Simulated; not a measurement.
**Al3Cu: density, localisation and related maps**

```
Al Cu
1.0
     2.77841    0.00000    0.00000
     0.00000    2.77841    0.00000
     0.00000    0.00000    7.51340
Al Cu
3 1
Direct
  0.00000 0.00000 0.50000
  0.50000 0.50000 0.22612
  0.50000 0.50000 0.77388
  0.00000 0.00000 0.00000
```

Space group P4/mmm; a structure from a database of computed crystals, not necessarily the ambient phase; computed pressure about 4 GPa in this cell; computed without spin polarisation.

Level of theory: DFT PBE, scalar-relativistic, plane waves, PAW.

The density is the valence pseudo-density of a PAW calculation; it isn't the true density close to the nuclei.

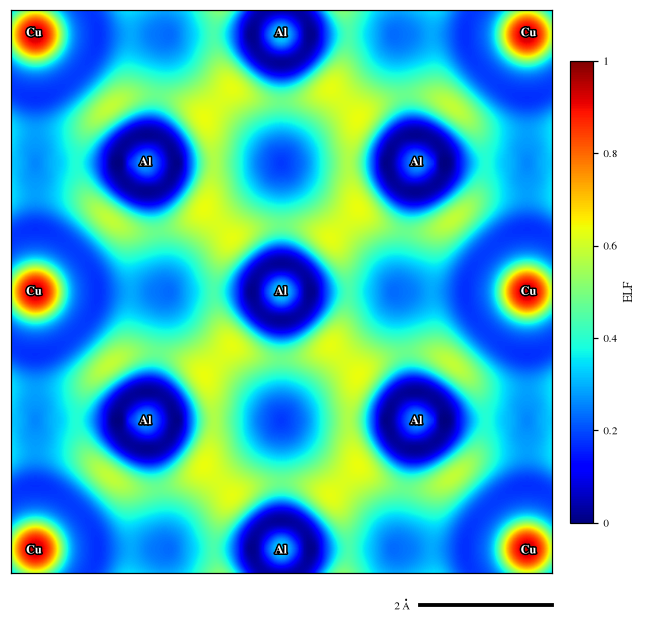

Figure 1. ELF on the (110) plane of the conventional cell.

### What does the map show?

Atoms in the plane: Al and Cu. Al–Cu (2.60 Å): the ELF is about 0.45 at the midpoint. Al–Al (2.85 Å): the ELF peaks at about 0.65 between the atoms. The features right at Cu lie inside the PAW spheres, where the map follows smoothed inner orbitals and isn't to be read closely.

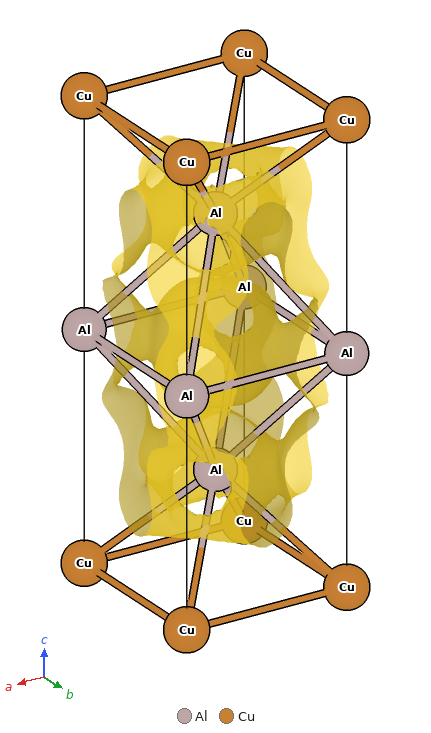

Figure 2. Isosurface of the ELF at 0.55 (yellow), seen at an oblique angle. Only the valence region is drawn (cores and ρ < 0.01 e/Å³ removed). Sticks mark near contacts.

### Describe the localisation domains.

The surface consists of sheets that run through the cell in two directions, counted in one cell of 4 atoms. Any copies at cell faces, edges or corners count once. Along the contacts the grid gives the following. Al–Al (2.78 Å): the ELF peaks at about 0.65 between the atoms.

### Does the calculation make it a metal, or give it a gap?

It has no gap at the Fermi level in this calculation.

Timing: the PBE single point behind this (4 atoms in its input) needed 31 s on one thread of Arm Neoverse V2, with a peak memory of 0.66 GiB. Launch command: `dft run input.yaml --threads 1 --pin off --max-ram 2560MiB --backend cpu --events-out ev --progress --plain --runs-dir out`. The host was shared with other jobs. The program was a development build.
